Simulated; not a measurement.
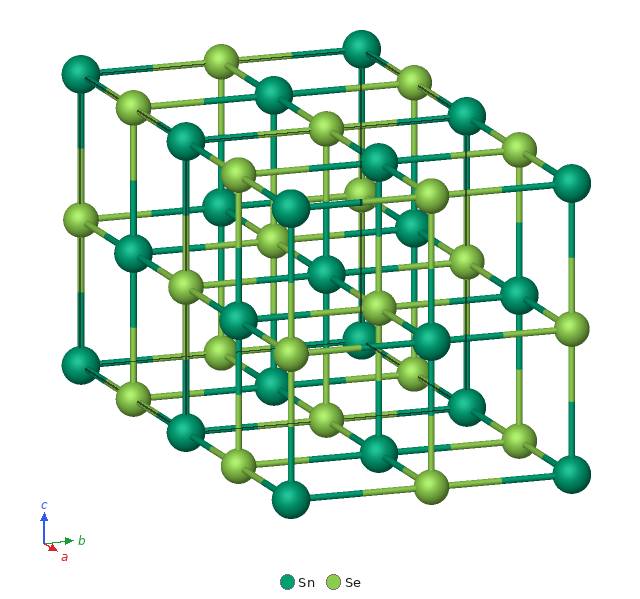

Ball-and-stick drawing of the structure, looking slightly off an axis. The conventional unit cell (solid box) is repeated to 2×1×1 cells.

SnSe, space group Fm-3m (No. 225), a = 5.93 Å, b = 5.93 Å, c = 5.93 Å, α = 90.00°, β = 90.00°, γ = 90.00°.

Setup: unnamed code, DFT LDA, scalar-relativistic, plane waves, PAW; a cutoff energy of 420 eV, k-points about 0.23 Å⁻¹ apart, no spin polarisation.

### What does the calculation say: metal or gapped?

A semiconductor at this level, with a gap of 0.75 eV on the k-mesh (the true edges may lie between mesh points, so the gap can be somewhat smaller).

### What is the pressure at this volume?

The computed pressure is -1.1 GPa (stretched: it would shrink).

It derives from a structure as deposited in the Crystallography Open Database. The cell was then strained or its atoms displaced on purpose. It was run through an electronic-structure code as a DFT input.

The LDA single point behind this (2 atoms in its input) needed 1.1 s of wall time on one thread of Intel Xeon 6975P-C (Granite Rapids), with a peak memory of 0.38 GiB. The host was shared, so the time is rough. The program was a development build.
